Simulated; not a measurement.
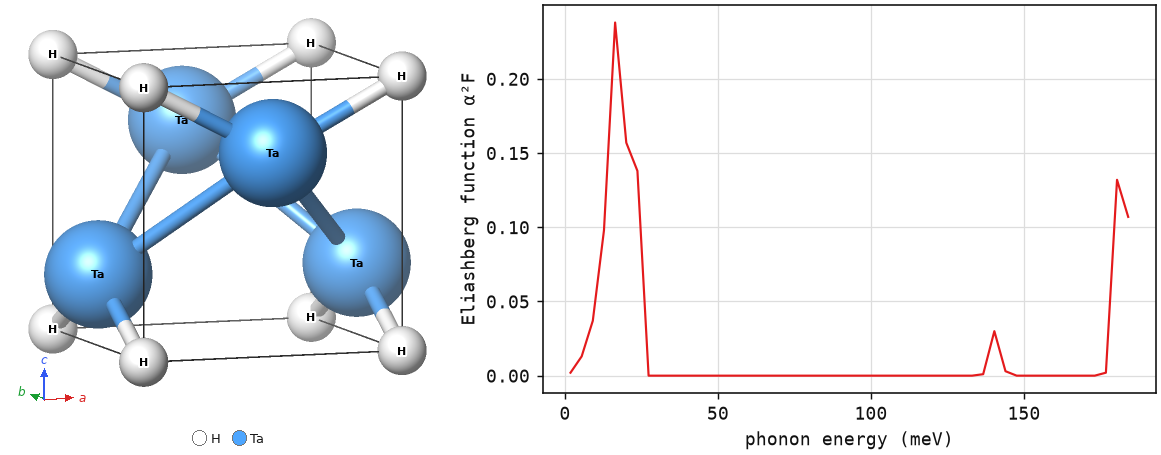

Plotted: Eliashberg function α²F against phonon energy for Ta₂H, space group P-4m2 (No. 115). The cell is drawn beside the plot.

Starting cell:
```xyz
3
Lattice="3.3492 0.0000 0.0000 0.0000 3.3492 0.0000 0.0000 0.0000 3.3848" Properties=species:S:1:pos:R:3 pbc="T T T"
H     0.0000    0.0000    0.0000
Ta    1.6746    0.0000    2.5065
Ta    0.0000    1.6746    0.8783
```

How it was computed, with an electronic-structure code: plane-wave density functional theory, PAW datasets, Methfessel-Paxton smearing 0.2 eV: Eliashberg function alpha2F from a displaced supercell, averaged over each step of the axis. Level: PBEsol, no spin polarisation.

PAW set soft_2; wave cutoff 420 eV; k mesh 10×10×10; supercell (2, 2, 2); fine mesh 20×20×20.

Question: Where are the peaks of the Eliashberg function, and where does it end?

Answer: The strongest peak lies near 16 meV, with others near 180 meV; the spectrum ends near 186 meV.

Keep in mind: no spin-orbit coupling, which matters for these elements; not converged in the fine mesh; small supercell, couplings not converged in it.

The PBEsol phonon run behind this took 4.9 min on 8 threads of Arm Neoverse N1, with a peak memory of 3.5 GiB. Launch command: `dft run input.yaml --threads 8 --pin off --max-ram 15360MiB --backend cpu --events-out ev --progress --plain --runs-dir out`. The host was shared, so the time is rough. The program was a development build.
